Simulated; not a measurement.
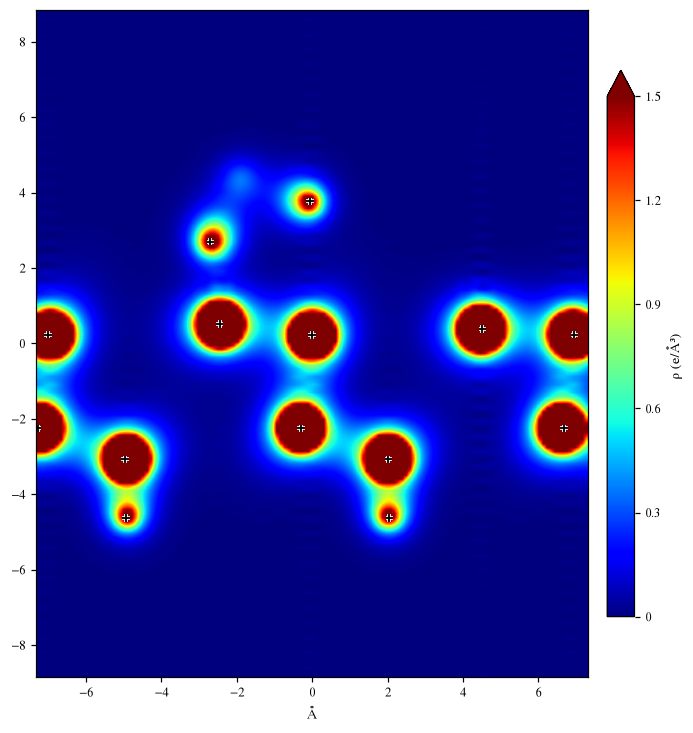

The valence electron density on a plane through atoms (crosses mark nuclei in the plane).

All numbers below come from DFT PBE+D3(BJ), scalar-relativistic, plane waves, PAW.

Candidates:
A. InSe, a = 11.89 Å, b = 4.14 Å, c = 4.50 Å, α = 90.00°, β = 110.79°, γ = 90.00°. Space group C2/m.
B. Ge8BH5 (slab), a = 8.06 Å, b = 8.06 Å, c = 25.60 Å, α = 90.00°, β = 90.00°, γ = 120.00°. 
C. SnSe2, a = 3.84 Å, b = 3.84 Å, c = 6.01 Å, α = 90.00°, β = 90.00°, γ = 120.00°. Space group P-3m1.

Which candidate gave the map?

Answer. Candidate B: Ge8BH5 on the (110) plane of the calculation cell, a cut from vacuum to vacuum, which holds Ge and H. Ge–H (1.56 Å): ρ at the midpoint is about 0.99 e/Å³. Ge–Ge (2.45 Å): the density is about 0.49 e/Å³ at the midpoint.

Cost: 3 timed runs behind this (inputs of 3 to 28 atoms) took 3.5 s to 18 min of wall time each, on 1 to 4 threads of various Arm Neoverse and Intel Xeon processors. The hosts were shared, so the times are rough. The program was a development build.
